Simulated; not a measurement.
TiAl₂: several calculations on one system

### Relaxation

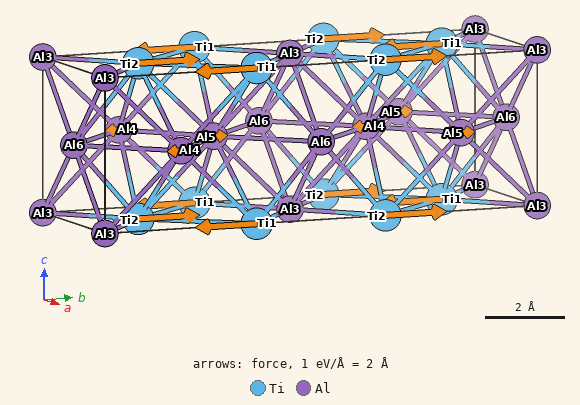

Starting geometry of solid TiAl2 (set up in Cmmm) (coarse preliminary run) with the computed forces as orange arrows. Style: ball-and-stick. Shown: the conventional cell (2 times the calculation's cell), slightly off an axis. Lengths and directions refer to the drawn axes.

Level of theory: DFT PBE, scalar-relativistic, plane waves, PAW. Settings: plane-wave cutoff 420 eV; k-point mesh 6 × 6 × 6; occupations gaussian; smearing width 0.1 eV; no spin polarisation; cell and atoms relaxed; force threshold 0.05 eV/Å; at most 80 steps.

> What follows when this structure is relaxed?

It isn't relaxed: the largest force vector, on Ti atoms, is 0.87 eV/Å. The atoms end up moving mostly along the starting forces (cosine between the two patterns 0.99). The energy falls by 89.1 meV per cell of the calculation in 3 accepted moves (4 points after the start). The largest force component goes from 0.87 to 0.023 eV/Å. Pressure: −0.03 GPa at the start and 0.00 GPa at the end. At 1 point the geometry stayed and the basis and grid were re-selected for the new cell (energy shift of 0.2 meV per cell of the calculation at most each time). The largest moves relative to the cell, 0.086 Å, are those of Ti1 and Ti2. Ti1 goes along −b. By element the largest moves are Ti 0.086 Å, Al 0.036 Å. The drawn cell changes as follows: a 3.959 → 3.930 Å (−0.7 %), b 12.094 → 12.153 Å (+0.5 %), c 4.032 → 4.011 Å (−0.5 %); the volume changes by −0.7 %. Among the contacts that change: Ti1–Ti2 3.144 → 3.012 Å, Ti1–Al6 2.704 → 2.761 Å, Ti1–Al3 2.677 → 2.731 Å, Al4–Al5 2.669 → 2.713 Å. The space group stays Cmmm (No. 65).

### Relaxation

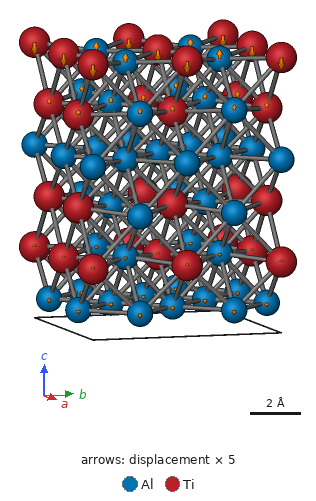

This is a relaxation of a slab of composition TiAl$_{2}$ (cut from the Cmmm phase). The starting structure is drawn; orange arrows show the displacements, 5 times their true length.

A ball-and-stick model of the 2 × 2 repeat of the cell, outlined in the plane, without the vacuum, seen slightly off an axis.

Case: (0 1 0) slab, atoms relaxed. The slab is the (0 1 0) face of TiAl2.

Method: DFT PBE, scalar-relativistic, plane waves, PAW. Set-up: plane-wave cutoff 420 eV; k-point mesh 9 × 9 × 1; occupations gaussian; smearing width 0.1 eV; no spin polarisation; dipole correction; atoms relaxed in a fixed cell; force threshold 0.02 eV/Å; at most 60 steps.

What did the optimiser do to the structure, and how much energy did it gain?

Answer. Over 3 geometry steps the energy falls by 87.0 meV per cell of the calculation. The largest force component goes from 0.76 to 0.0086 eV/Å. The largest move relative to the layer's centre is that of a Ti atom, 0.11 Å along the normal (−c). By element the largest moves are Ti 0.11 Å, Al 0.08 Å. The cell stays as it was. Near-neighbour distances that change, for instance: Ti–Ti 3.014 → 2.895 Å, Al–Ti 2.887 → 2.774 Å, Al–Ti 2.758 → 2.805 Å, Al–Ti 2.731 → 2.776 Å.

### A change

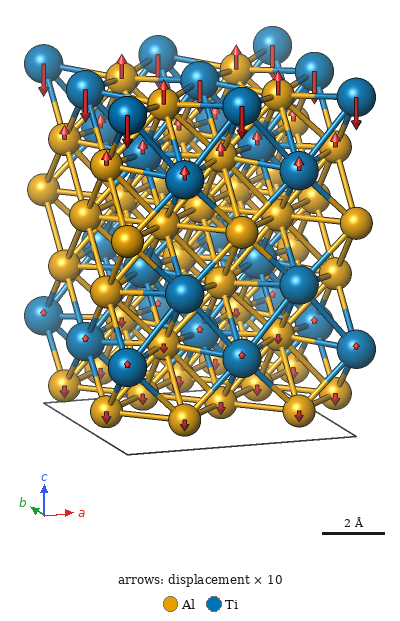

A (0 1 0) slab of TiAl2 as cut from the relaxed bulk. The red arrows show how the atoms are displaced, magnified 10 times. The picture is a ball-and-stick view of the 2 × 2 repeat of the cell, outlined in the plane, without the vacuum, seen slightly off an axis.

Method: DFT PBE, scalar-relativistic, plane waves, PAW. (plane-wave cutoff 420 eV; occupations gaussian; smearing width 0.1 eV; no spin polarisation) The k-mesh is chosen for each cell (9×9×6, 9×9×1).

Question: What was done to the structure, and with what result?

Answer: The atoms of the slab are relaxed at the bulk's in-plane cell. The surface energy (mean of the two faces) falls from 1.74 to 1.69 J/m². The top spacing, between the TiAl and TiAl planes, goes from 2.08 to 2.02 Å (−3.0 %), the bottom one (Al2 to TiAl) from 2.00 to 2.03 Å (+1.8 %). The lattice vectors keep their values. A Ti atom moves most relative to the layer's centre: 0.11 Å along the normal (−c). By element the largest moves are Ti 0.11 Å, Al 0.08 Å. Near-neighbour distances before and after: Ti–Ti 3.014 → 2.895 to 2.993 Å, Al–Ti 2.887 → 2.774 to 2.912 Å, Al–Ti 2.758 → 2.765 to 2.805 Å, Al–Ti 2.731 → 2.745 to 2.776 Å.

Wall-clock times, where recorded: PBE single point (2 runs, 6 to 12 atoms), 51 s to 2.7 min each; PBE cell relaxation (6 atoms), 1.9 min; PBE relaxation (12 atoms), 8.6 min. They ran on one thread of Intel Xeon at 2.5 GHz (Skylake/Cascade Lake). Launch command: `dft run input.yaml --threads 1 --pin off --max-ram 2560MiB --backend cpu --events-out ev --progress --plain --runs-dir out`. Each time covers all that its run computed. The hosts were shared, so the times are rough. The program was a development build.
